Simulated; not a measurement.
```xyz
8
Lattice="5.4469 0.0000 0.0000 0.0000 5.4469 0.0000 0.0000 0.0000 5.4469" Properties=species:S:1:pos:R:3 pbc="T T T"
In    0.0000    0.0000    0.0000
In    2.7235    2.7235    0.0000
In    2.7235    0.0000    2.7235
In    0.0000    2.7235    2.7235
P     2.7235    0.0000    0.0000
P     0.0000    2.7235    0.0000
P     0.0000    0.0000    2.7235
P     2.7235    2.7235    2.7235
```

Space group Fm-3m; a cell that goes back to a database of computed crystals (as listed there, or changed since), not necessarily the ambient phase.

The calculation used Kohn-Sham DFT of a periodic cell, revPBE with D4, built-in PAW.

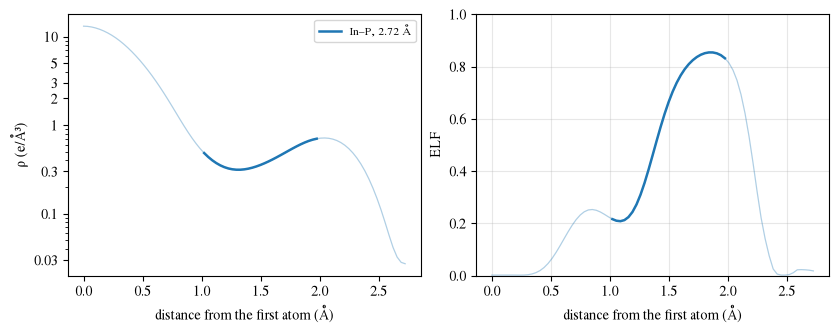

InP. Valence charge density (pseudo) and electron localisation function along straight lines between neighbouring atoms. Thin, pale parts lie inside the atomic spheres.

In a PAW calculation such maps are meaningful between the atoms, not at the nuclei.

What can be read from the curves?

Answer. In–P (2.72 Å): the density is about 0.32 e/Å³ at the midpoint; the ELF peaks at about 0.85 in the valence shell of P, 0.9 Å from its nucleus, and drops to about 0.20 between the two atoms.

The revPBE+D4 cell relaxation behind this (2 atoms in its input) needed 3.4 s (wall time) on 2 threads of Arm Neoverse V2, with a peak memory of 0.31 GiB. Command: `dft run input.yaml --threads 2 --pin off --max-ram 5632MiB --backend cpu --events-out ev --progress --plain --runs-dir out`. The host was shared, and the program was a development build.
